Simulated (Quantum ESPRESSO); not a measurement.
**Projected density-of-states run of CoO (part 1 of 3)**

CoO (2 atoms in the cell), computed with Kohn-Sham DFT of a periodic cell, PBEsol with D3, DFT+U, SSSP 1.3 efficiency PBE, spin-polarised (Quantum ESPRESSO 7.5).

The structure derives from a Materials Project entry.

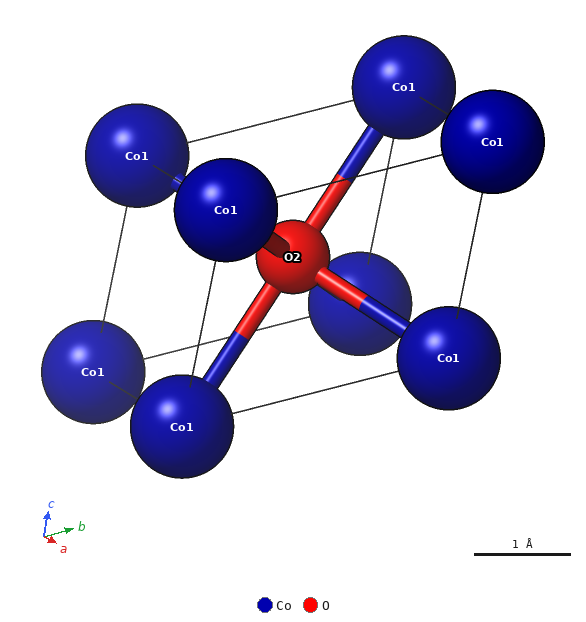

*The structure (ball-and-stick view of the cell of the calculation, seen slightly off an axis; atoms are numbered from 1 in the order of the input). An atom can appear more than once, as a periodic image.*

Input file
```
&CONTROL
  calculation = 'scf'
  prefix = 'pwscf'
  outdir = './tmp'
  pseudo_dir = './pseudo'
  tprnfor = .true.
  tstress = .true.
  disk_io = 'low'
/
&SYSTEM
  ibrav = 0
  nat = 2
  ntyp = 2
  ecutwfc = 55
  ecutrho = 440
  nbnd = 21
  input_dft = 'pbesol'
  occupations = 'smearing'
  smearing = 'mv'
  degauss = 0.00999582
  nspin = 2
  starting_magnetization(1) = 0.1176
  starting_magnetization(2) = 0
  vdw_corr = 'grimme-d3'
  dftd3_version = 3
  starting_ns_eigenvalue(1,1,1) = 0.829
  starting_ns_eigenvalue(2,1,1) = 1
  starting_ns_eigenvalue(3,1,1) = 0.444
  starting_ns_eigenvalue(4,1,1) = 0.866
  starting_ns_eigenvalue(5,1,1) = 0.498
  starting_ns_eigenvalue(1,2,1) = 0.484
  starting_ns_eigenvalue(2,2,1) = 0.571
  starting_ns_eigenvalue(3,2,1) = 0.315
  starting_ns_eigenvalue(4,2,1) = 0.033
  starting_ns_eigenvalue(5,2,1) = 0.063
  nosym = .true.
/
&ELECTRONS
  conv_thr = 4d-10
  electron_maxstep = 120
  mixing_beta = 0.3
/
ATOMIC_SPECIES
Co    58.9332 Co_pbe_v1.2.uspp.F.UPF
O     15.9990 O.pbe-n-kjpaw_psl.0.1.UPF
CELL_PARAMETERS angstrom
   1.5054695445    0.8691832468    2.4399269062
  -1.5054695445    0.8691832468    2.4399269062
   0.0000000000   -1.7383664936    2.4399269062
ATOMIC_POSITIONS crystal
Co     0.0000000000    0.0000000000    0.0000000000
O      0.5000000000    0.5000000000    0.5000000000
K_POINTS automatic
4 4 4 0 0 0
HUBBARD {ortho-atomic}
U Co-3d 8.0
```

File nscf.in
```
&CONTROL
  calculation = 'nscf'
  prefix = 'pwscf'
  outdir = './tmp'
  pseudo_dir = './pseudo'
  disk_io = 'low'
/
&SYSTEM
  ibrav = 0
  nat = 2
  ntyp = 2
  ecutwfc = 55
  ecutrho = 440
  nbnd = 21
  input_dft = 'pbesol'
  occupations = 'tetrahedra_opt'
  nspin = 2
  starting_magnetization(1) = 0.1176
  starting_magnetization(2) = 0
  vdw_corr = 'grimme-d3'
  dftd3_version = 3
  starting_ns_eigenvalue(1,1,1) = 0.829
  starting_ns_eigenvalue(2,1,1) = 1
  starting_ns_eigenvalue(3,1,1) = 0.444
  starting_ns_eigenvalue(4,1,1) = 0.866
  starting_ns_eigenvalue(5,1,1) = 0.498
  starting_ns_eigenvalue(1,2,1) = 0.484
  starting_ns_eigenvalue(2,2,1) = 0.571
  starting_ns_eigenvalue(3,2,1) = 0.315
  starting_ns_eigenvalue(4,2,1) = 0.033
  starting_ns_eigenvalue(5,2,1) = 0.063
  nosym = .true.
/
&ELECTRONS
  conv_thr = 1d-08
  electron_maxstep = 120
  mixing_beta = 0.3
/
ATOMIC_SPECIES
Co    58.9332 Co_pbe_v1.2.uspp.F.UPF
O     15.9990 O.pbe-n-kjpaw_psl.0.1.UPF
CELL_PARAMETERS angstrom
   1.5054695445    0.8691832468    2.4399269062
  -1.5054695445    0.8691832468    2.4399269062
   0.0000000000   -1.7383664936    2.4399269062
ATOMIC_POSITIONS crystal
Co     0.0000000000    0.0000000000    0.0000000000
O      0.5000000000    0.5000000000    0.5000000000
K_POINTS automatic
6 6 6 0 0 0
HUBBARD {ortho-atomic}
U Co-3d 8.0
```

File projwfc.in
```
&PROJWFC
  prefix = 'pwscf'
  outdir = './tmp'
  filpdos = 'p'
  Emin = -1
  Emax = 24
  DeltaE = 0.05
/
```

Run as:
```bash
OMP_NUM_THREADS=1 pw.x -in pw.in > pw.out
OMP_NUM_THREADS=1 pw.x -in nscf.in > nscf.out
OMP_NUM_THREADS=1 projwfc.x -in projwfc.in > projwfc.out
```

Output
```
This program is part of the open-source Quantum ESPRESSO suite
     for quantum simulation of materials; please cite
         "P. Giannozzi et al., J. Phys.:Condens. Matter 21 395502 (2009);
         "P. Giannozzi et al., J. Phys.:Condens. Matter 29 465901 (2017);
         "P. Giannozzi et al., J. Chem. Phys. 152 154105 (2020);
          URL
     in publications or presentations arising from this work. More details at

     file O.pbe-n-kjpaw_psl.0.1.UPF: wavefunction(s)  2P renormalized

     IMPORTANT: XC functional enforced from input :
     Exchange-correlation= PBESOL
                           (   1   4  10   8   0   0   0)
     Any further DFT definition will be discarded
     Please, verify this is what you really want

     G-vector sticks info
     --------------------
     sticks:   dense  smooth     PW     G-vecs:    dense   smooth      PW
     Sum         963     499    163                20083     7179    1339

     Using Slab Decomposition

     bravais-lattice index     =            0
     lattice parameter (alat)  =       5.6613  a.u.
     unit-cell volume          =     129.2730 (a.u.)^3
     number of atoms/cell      =            2
     number of atomic types    =            2
     number of electrons       =        23.00
     number of Kohn-Sham states=           21
     kinetic-energy cutoff     =      55.0000  Ry
     charge density cutoff     =     440.0000  Ry
     scf convergence threshold =      4.0E-10
     mixing beta               =       0.3000
     number of iterations used =            8  plain     mixing
     Exchange-correlation= PBESOL
                           (   1   4  10   8   0   0   0)
     Hubbard projectors: ortho-atomic
     Hubbard parameters of DFT+U (Dudarev formulation) in eV:
     U(Co-3d) =  8.0000

     Internal variables: lda_plus_u =T, lda_plus_u_kind = 0

     Internal variables: orbital_resolved =F, hub_pot_fix =F, apply_U = F

     celldm(1)=   5.661350  celldm(2)=   0.000000  celldm(3)=   0.000000
     celldm(4)=   0.000000  celldm(5)=   0.000000  celldm(6)=   0.000000

     crystal axes: (cart. coord. in units of alat)
               a(1) = (   0.502517   0.290128   0.814434 )
               a(2) = (  -0.502517   0.290128   0.814434 )
               a(3) = (   0.000000  -0.580257   0.814434 )

     reciprocal axes: (cart. coord. in units 2 pi/alat)
               b(1) = (  0.994991  0.574458  0.409282 )
               b(2) = ( -0.994991  0.574458  0.409282 )
               b(3) = (  0.000000 -1.148917  0.409282 )

     PseudoPot. # 1 for Co read from file:
     Co_pbe_v1.2.uspp.F.UPF
     Pseudo is Ultrasoft + core correction, Zval = 17.0
     Generated by new atomic code, or converted to UPF format
     Using radial grid of  863 points,  6 beta functions with:
                l(1) =   0
                l(2) =   0
                l(3) =   1
                l(4) =   1
                l(5) =   2
                l(6) =   2
     Q(r) pseudized with  8 coefficients,  rinner =    1.200   1.200   1.200
                                                       1.200   1.200

     PseudoPot. # 2 for O  read from file:
     O.pbe-n-kjpaw_psl.0.1.UPF
     Pseudo is Projector augmented-wave + core cor, Zval =  6.0
     Generated using "atomic" code by A. Dal Corso  v.5.0.99 svn rev. 10869
     Shape of augmentation charge: BESSEL
     Using radial grid of 1095 points,  4 beta functions with:
                l(1) =   0
                l(2) =   0
                l(3) =   1
                l(4) =   1
     Q(r) pseudized with 0 coefficients

     atomic species   valence    mass     pseudopotential
     Co               17.00    58.93320     Co( 1.00)
     O                 6.00    15.99900     O ( 1.00)

     Starting magnetic structure
     atomic species   magnetization
     Co              0.118
     O               0.000

     No symmetry found

   Cartesian axes

     site n.     atom                  positions (alat units)
         1        Co     tau(   1) = (   0.0000000   0.0000000   0.0000000  )
         2        O      tau(   2) = (   0.0000000   0.0000000   1.2216504  )

     --------------------------------------------
     DFT-D3 Dispersion Correction (3-body terms):
     --------------------------------------------
       Reference C6 values for interpolation:

         atom   Coordination number   C6
         O          0.000            31.01
         O          0.993            25.63
         O          1.989            20.74
         Co         0.000          1065.56
         Co         1.715           373.09
         Co         2.926           296.13
         Co         7.779           236.57

       Values used:

         atom   Coordination number  R0_AB[au]  C6      C8
         Co         5.320            3.243    282.14  24807.68
         O          3.587            2.345     20.74    418.58

         Molecular C6 ( Ry / a.u.^6 ) =       444.21

     number of k points=    36  Marzari-Vanderbilt smearing, width (Ry)=  0.0100
                       cart. coord. in units 2pi/alat
        k(    1) = (   0.0000000   0.0000000   0.0000000), wk =   0.0156250
        k(    2) = (   0.0000000  -0.2872292   0.1023206), wk =   0.0312500
        k(    3) = (  -0.0000000   0.5744583  -0.2046412), wk =   0.0156250
        k(    4) = (  -0.2487478   0.1436146   0.1023206), wk =   0.0312500
        k(    5) = (  -0.2487478  -0.1436146   0.2046412), wk =   0.0312500
        k(    6) = (  -0.2487478   0.7180729  -0.1023206), wk =   0.0312500
        k(    7) = (  -0.2487478   0.4308438   0.0000000), wk =   0.0312500
        k(    8) = (   0.4974955  -0.2872292  -0.2046412), wk =   0.0156250
        k(    9) = (   0.4974955  -0.5744583  -0.1023206), wk =   0.0312500
        k(   10) = (   0.4974955   0.2872292  -0.4092824), wk =   0.0156250
        k(   11) = (   0.2487478   0.1436146   0.1023206), wk =   0.0312500
        k(   12) = (   0.2487478  -0.1436146   0.2046412), wk =   0.0312500
        k(   13) = (   0.2487478   0.7180729  -0.1023206), wk =   0.0312500
        k(   14) = (   0.2487478   0.4308438   0.0000000), wk =   0.0312500
        k(   15) = (   0.0000000   0.2872292   0.2046412), wk =   0.0312500
        k(   16) = (   0.0000000   0.0000000   0.3069618), wk =   0.0312500
        k(   17) = (  -0.0000000   0.8616875   0.0000000), wk =   0.0312500
        k(   18) = (  -0.0000000   0.5744583   0.1023206), wk =   0.0312500
        k(   19) = (   0.7462433  -0.1436146  -0.1023206), wk =   0.0312500
        k(   20) = (   0.7462433  -0.4308438   0.0000000), wk =   0.0312500
        k(   21) = (   0.7462433   0.4308438  -0.3069618), wk =   0.0312500
        k(   22) = (   0.7462433   0.1436146  -0.2046412), wk =   0.0312500
        k(   23) = (   0.4974955   0.0000000   0.0000000), wk =   0.0312500
        k(   24) = (   0.4974955  -0.2872292   0.1023206), wk =   0.0312500
        k(   25) = (   0.4974955   0.5744583  -0.2046412), wk =   0.0312500
        k(   26) = (   0.4974955   0.2872292  -0.1023206), wk =   0.0312500
        k(   27) = (  -0.4974955  -0.2872292  -0.2046412), wk =   0.0156250
        k(   28) = (  -0.4974955  -0.5744583  -0.1023206), wk =   0.0312500
        k(   29) = (  -0.4974955   0.2872292  -0.4092824), wk =   0.0156250
        k(   30) = (  -0.7462433  -0.1436146  -0.1023206), wk =   0.0312500
        k(   31) = (  -0.7462433  -0.4308438   0.0000000), wk =   0.0312500
        k(   32) = (  -0.7462433   0.4308438  -0.3069618), wk =   0.0312500
        k(   33) = (  -0.7462433   0.1436146  -0.2046412), wk =   0.0312500
        k(   34) = (   0.0000000  -0.5744583  -0.4092824), wk =   0.0156250
        k(   35) = (   0.0000000  -0.8616875  -0.3069618), wk =   0.0312500
        k(   36) = (  -0.0000000   0.0000000  -0.6139236), wk =   0.0156250

     Dense  grid:    20083 G-vectors     FFT dimensions: (  40,  40,  40)

     Smooth grid:     7179 G-vectors     FFT dimensions: (  27,  27,  27)

     Check: negative core charge=   -0.000026
     Generating pointlists ...
     new r_m :   0.2924 (alat units)  1.6555 (a.u.) for type    1
     new r_m :   0.2924 (alat units)  1.6555 (a.u.) for type    2

     Initial potential from superposition of free atoms

     starting charge      22.0000, renormalised to      23.0000

     STARTING HUBBARD OCCUPATIONS:

     =================== HUBBARD OCCUPATIONS ===================
     ------------------------ ATOM    1 ------------------------
     Tr[ns(  1)] (up, down, total) =   5.00000  2.00000  7.00000
     Atomic magnetic moment for atom   1 =   3.00000
     SPIN  1
     eigenvalues:
       1.000  1.000  1.000  1.000  1.000
     eigenvectors (columns):
       1.000  0.000  0.000  0.000  0.000
       0.000  1.000  0.000  0.000  0.000
       0.000  0.000  1.000  0.000  0.000
       0.000  0.000  0.000  1.000  0.000
       0.000  0.000  0.000  0.000  1.000
     occupation matrix ns (before diag.):
       1.000  0.000  0.000  0.000  0.000
       0.000  1.000  0.000  0.000  0.000
       0.000  0.000  1.000  0.000  0.000
       0.000  0.000  0.000  1.000  0.000
       0.000  0.000  0.000  0.000  1.000
     SPIN  2
     eigenvalues:
       0.400  0.400  0.400  0.400  0.400
     eigenvectors (columns):
       1.000  0.000  0.000  0.000  0.000
       0.000  1.000  0.000  0.000  0.000
       0.000  0.000  1.000  0.000  0.000
       0.000  0.000  0.000  1.000  0.000
       0.000  0.000  0.000  0.000  1.000
     occupation matrix ns (before diag.):
       0.400  0.000  0.000  0.000  0.000
       0.000  0.400  0.000  0.000  0.000
       0.000  0.000  0.400  0.000  0.000
       0.000  0.000  0.000  0.400  0.000
       0.000  0.000  0.000  0.000  0.400

     Number of occupied Hubbard levels =    7.0000

     Atomic wfc used for Hubbard projectors are orthogonalized

     Starting wfcs are   17 randomized atomic wfcs +    4 random wfcs

     Self-consistent Calculation

     iteration #  1     ecut=    55.00 Ry     beta= 0.30
     Davidson diagonalization with overlap
     ethr =  1.00E-02,  avg # of iterations =  5.3

     =================== HUBBARD OCCUPATIONS ===================
     ------------------------ ATOM    1 ------------------------
     Tr[ns(  1)] (up, down, total) =   4.72399  0.90508  5.62908
     Atomic magnetic moment for atom   1 =   3.81891
     SPIN  1
     eigenvalues:
       0.931  0.931  0.931  0.966  0.966
     eigenvectors (columns):
       0.987 -0.148  0.060  0.000  0.000
       0.031 -0.032 -0.585 -0.585 -0.560
      -0.089 -0.578  0.027 -0.561  0.585
       0.122  0.800 -0.037 -0.405  0.423
      -0.042  0.044  0.808 -0.423 -0.406
     occupation matrix ns (before diag.):
       0.931 -0.000  0.000 -0.000 -0.000
      -0.000  0.954 -0.000 -0.000  0.017
       0.000 -0.000  0.954  0.017 -0.000
      -0.000 -0.000  0.017  0.943 -0.000
      -0.000  0.017 -0.000 -0.000  0.943
     SPIN  2
     eigenvalues:
       0.059  0.059  0.261  0.262  0.265
     eigenvectors (columns):
      -0.000 -0.000  0.008 -0.007  1.000
       0.238  0.778  0.239 -0.531 -0.005
       0.778 -0.238  0.531  0.239 -0.002
       0.557 -0.170 -0.742 -0.333  0.003
       0.170  0.557 -0.333  0.742  0.007
     occupation matrix ns (before diag.):
       0.265 -0.000 -0.000  0.000  0.000
      -0.000  0.127 -0.000  0.000 -0.096
      -0.000 -0.000  0.127 -0.096  0.000
       0.000  0.000 -0.096  0.193 -0.000
       0.000 -0.096  0.000 -0.000  0.193

     Number of occupied Hubbard levels =    5.6291

     WARNING!!! Modifying starting ns matrices according to input values

     =================== HUBBARD OCCUPATIONS ===================
     ------------------------ ATOM    1 ------------------------
     Tr[ns(  1)] (up, down, total) =   3.63700  1.46600  5.10300
     Atomic magnetic moment for atom   1 =   2.17100
     SPIN  1
     eigenvalues:
       0.444  0.498  0.829  0.866  1.000
     eigenvectors (columns):
       0.060  0.000 -0.987  0.000 -0.148
      -0.585 -0.560 -0.031 -0.585 -0.032
       0.027  0.585  0.089 -0.561 -0.578
      -0.037  0.423 -0.122 -0.405  0.800
       0.808 -0.406  0.042 -0.423  0.044
     occupation matrix ns (before diag.):
       0.831  0.014  0.014 -0.019 -0.020
       0.014  0.606  0.130  0.074  0.115
       0.014  0.130  0.784 -0.152  0.075
      -0.019  0.074 -0.152  0.885  0.081
      -0.020  0.115  0.075  0.081  0.530
     SPIN  2
     eigenvalues:
       0.033  0.063  0.315  0.484  0.571
     eigenvectors (columns):
      -0.007  1.000 -0.008 -0.000 -0.000
      -0.531 -0.005 -0.239  0.238  0.778
       0.239 -0.002 -0.531  0.778 -0.238
      -0.333  0.003  0.742  0.557 -0.170
       0.742  0.007  0.333  0.170  0.557
     occupation matrix ns (before diag.):
       0.063  0.000  0.001 -0.001 -0.000
       0.000  0.400  0.020 -0.061  0.229
       0.001  0.020  0.416  0.106 -0.061
      -0.001 -0.061  0.106  0.343  0.061
      -0.000  0.229 -0.061  0.061  0.244

     Number of occupied Hubbard levels =    5.1030

     total energy              =    -337.50442428 Ry
     estimated scf accuracy    <       5.94772628 Ry

     total magnetization       =     3.70 Bohr mag/cell
     absolute magnetization    =     3.84 Bohr mag/cell

     iteration #  2     ecut=    55.00 Ry     beta= 0.30
     Davidson diagonalization with overlap
     ethr =  1.00E-02,  avg # of iterations =  2.0

     total energy              =    -338.45686246 Ry
     estimated scf accuracy    <       2.72040598 Ry

     total magnetization       =     1.89 Bohr mag/cell
     absolute magnetization    =     1.90 Bohr mag/cell

     iteration #  3     ecut=    55.00 Ry     beta= 0.30
     Davidson diagonalization with overlap
     ethr =  1.00E-02,  avg # of iterations =  1.0

     total energy              =    -338.87981453 Ry
     estimated scf accuracy    <       0.22802712 Ry

     total magnetization       =     3.02 Bohr mag/cell
     absolute magnetization    =     3.02 Bohr mag/cell

     iteration #  4     ecut=    55.00 Ry     beta= 0.30
     Davidson diagonalization with overlap
     ethr =  9.91E-04,  avg # of iterations =  1.3

     total energy              =    -338.98334008 Ry
     estimated scf accuracy    <       0.16472865 Ry

     total magnetization       =     3.00 Bohr mag/cell
     absolute magnetization    =     3.00 Bohr mag/cell

     iteration #  5     ecut=    55.00 Ry     beta= 0.30
     Davidson diagonalization with overlap
     ethr =  7.16E-04,  avg # of iterations =  1.1
```

Cost: the Quantum ESPRESSO run behind this (2 atoms in its input) took 3.6 min of wall time on one thread of AMD EPYC 7B13 (Zen 3). The host was shared with other jobs, which can slow a run.
